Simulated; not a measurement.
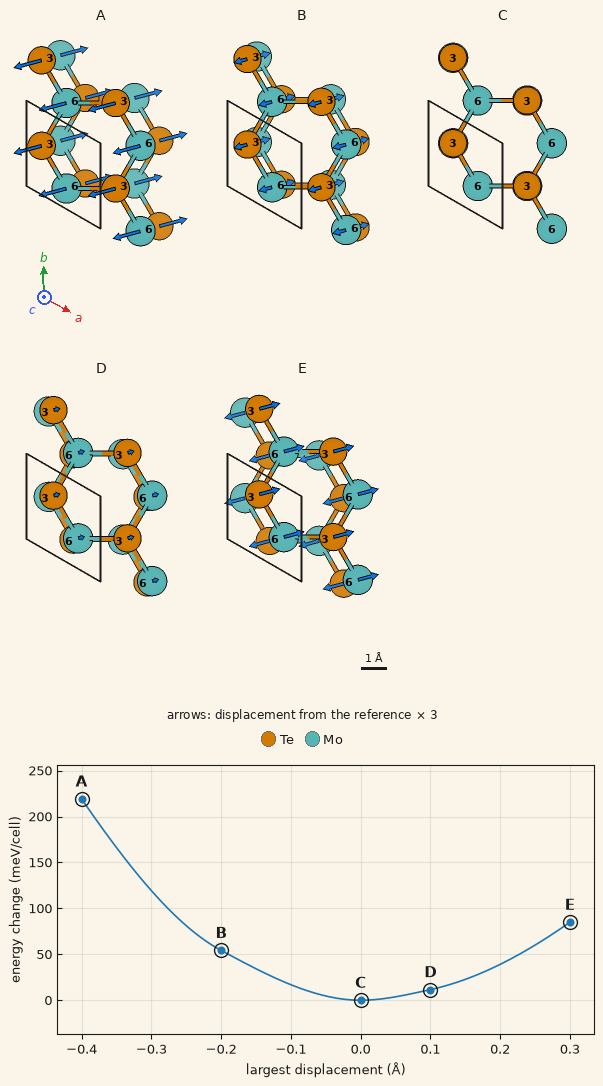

Crystalline Te$_{2}$Mo (P6_3/mmc): a normal mode at the zone centre (one arbitrary combination within a set of 2 degenerate modes) is frozen in with the cell fixed, the amplitude being the largest displacement of an atom. The lettered frames are marked on the plot. A ball-and-stick model of the cell of the calculation, repeated 2 × 2 × 1 with one cell outlined, seen along the c axis. Blue arrows: displacements from the reference.

Level of theory: DFT PBE+D3(BJ), scalar-relativistic, plane waves, PAW. (plane-wave cutoff 420 eV; k-point mesh 12 × 12 × 2; occupations gaussian; smearing width 0.05 eV; no spin polarisation). Energies (free energies at the smearing named) are counted from the relaxed crystal.

**Read off the main features of the energy profile.**

The harmonic wavenumber of the mode is 31 cm⁻¹, a stable vibration. Of the computed points the lowest is at the amplitude 0.00 Å, 0.0 meV/cell. The end points stand at 219.1 meV/cell (−0.40 Å) and 84.9 meV/cell (0.30 Å).

Time and hardware: 6 of the runs behind this took 8.8 s to 2.1 min of wall time each (median 37 s), on 2 threads of Arm Neoverse V1 or Intel Xeon Platinum 8259CL (Skylake/Cascade Lake). The hosts were shared, so the times are rough. The program was a development build.
